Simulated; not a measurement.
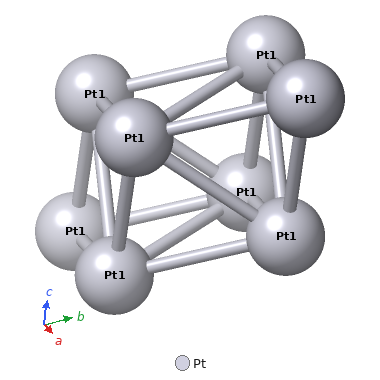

The system is Pt (Fm-3m, No. 225; 1 atom in the cell); the picture shows the reference structure. The energy is mapped over two homogeneous strains (x, y and z along the cube axes). First axis: equal engineering shear yz, xz and xy. Second axis: equal normal strain along x, y and z. Nothing is relaxed (symmetry fixes all fractional coordinates). Grid: 7 × 7 points. Points are written as (first, second). Energies: meV/atom, counted from the lowest grid point. Computed with DFT LDA, scalar-relativistic, plane waves, PAW. Settings: cutoff 420 eV, k-mesh 20×20×20, gaussian smearing 0.15 eV, no spin polarisation.

Its coordinates:

```yaml
crystal:
  lattice:
    - [0.00000, 1.94677, 1.94677]
    - [1.94677, 0.00000, 1.94677]
    - [1.94677, 1.94677, 0.00000]
  atoms:
    - { symbol: Pt, position: [0.00000, 0.00000, 0.00000] }
```

Range: equal engineering shear yz, xz and xy from −15 to 15 %; equal normal strain along x, y and z from −3 to 3 %.

> What landscape does the calculation give?

The lowest grid point is at (0 %, 0 %). It is the only kind of minimum in the scanned range. The highest grid point, (15 %, −3 %), lies 746 meV/atom above the lowest. Round the minimum the two coordinates are nearly uncoupled.

```csv
"second ↓, first →",−15,−10,−5,0,5,10,15
3,258,163,113,100,112,157,258
2,254,131,65,46,63,126,260
1,276,121,36,12,35,118,288
0,326,137,31,0,30,136,347
−1,410,182,52,14,52,182,440
−2,530,259,104,56,103,262,571
−3,693,374,189,132,189,380,746
```

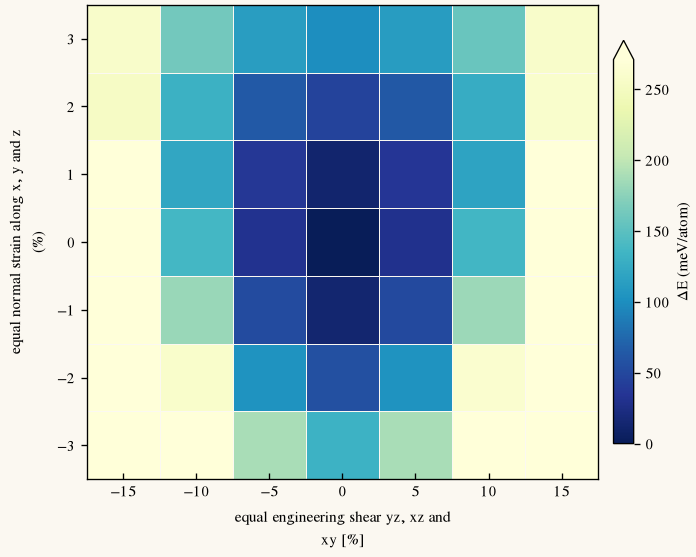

The picture shows one coloured cell a grid point, one colour for all values above the top of the scale.

Each point was launched as `dft run input.yaml --threads 1 --pin off --max-ram 2048MiB --backend cpu --events-out ev --progress --plain --runs-dir out`. Time for the 49 points that were run: 3.6 min on 1 thread of Intel(R) Xeon(R) 6975P-C (Granite Rapids), with other jobs on the host.

PAW datasets: the set soft_1.
